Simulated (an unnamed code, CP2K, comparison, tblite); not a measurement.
System: CsAuBr₃ (tetragonal distorted perovskite), space group I4/mmm (No. 139).

Method: density functional and related methods for the ideal system with static nuclei, beside a published experiment (unnamed code).

| setting | value |
| --- | --- |
| measurement temperature | 298 K |
| method | LDA |
| wave cutoff | 420 eV |
| k mesh | 6x6x6 |

The measurement: single-crystal X-ray diffraction; bulk crystal.

Describe the result: the comparison of calculated and measured values of the bond length. The cases: Au(a)-Br(h) no.2; Au(a)-Br(e) no.4; Au(b)-Br(h) no.3; Au(b)-Br(e) no.1.

The mean deviation, computed less measured, is −0.108 Å and the mean absolute deviation 0.135 Å. The values, computed (measured): Au(a)-Br(h) no.2 2.479 (2.447); Au(a)-Br(e) no.4 3.036 (3.279); Au(b)-Br(h) no.3 2.817 (3.059); Au(b)-Br(e) no.1 2.433 (2.412).

```csv
value,computed bond length (Å),measured
Au(a)-Br(h) no.2,2.479,2.447
Au(a)-Br(e) no.4,3.036,3.279
Au(b)-Br(h) no.3,2.817,3.059
Au(b)-Br(e) no.1,2.433,2.412
```

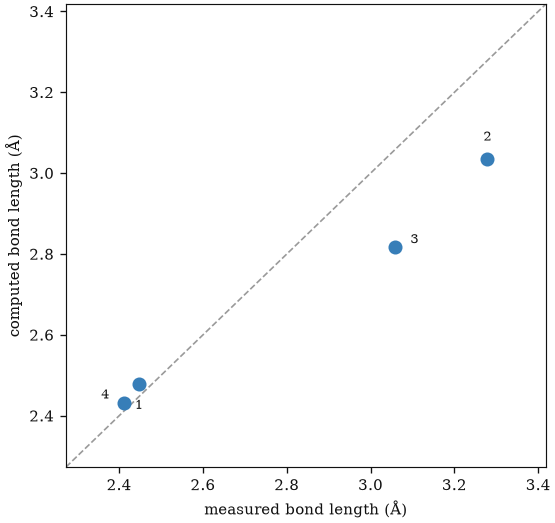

The dashed line marks perfect agreement. Points: 1 = Au(a)-Br(h) no.2; 2 = Au(a)-Br(e) no.4; 3 = Au(b)-Br(h) no.3; 4 = Au(b)-Br(e) no.1.

Notes kept with the whole set of runs made for this paper; some concern runs or levels that aren't shown here:
- Levels with a program named in square brackets are cheap methods (force fields, semi-empirical and tight-binding models, small bases), run as shipped; force fields were fitted by their makers to measured properties of such substances, so their agreement is no prediction.
- Cells, moduli and phonons were computed without spin-orbit coupling.
- The levels marked 'coarse k mesh' or 'cutoff lowered' are unconverged on purpose, to show what the saving costs.
- A check of the database entry that serves as start cell says: differs from other determinations; not checked by hand. It is no reference to that extent; relaxed levels don't depend on it.

Cost: LDA cell relaxation in the unnamed code, 77 s on 4 threads. The hosts were shared, and the unnamed code was a development build.
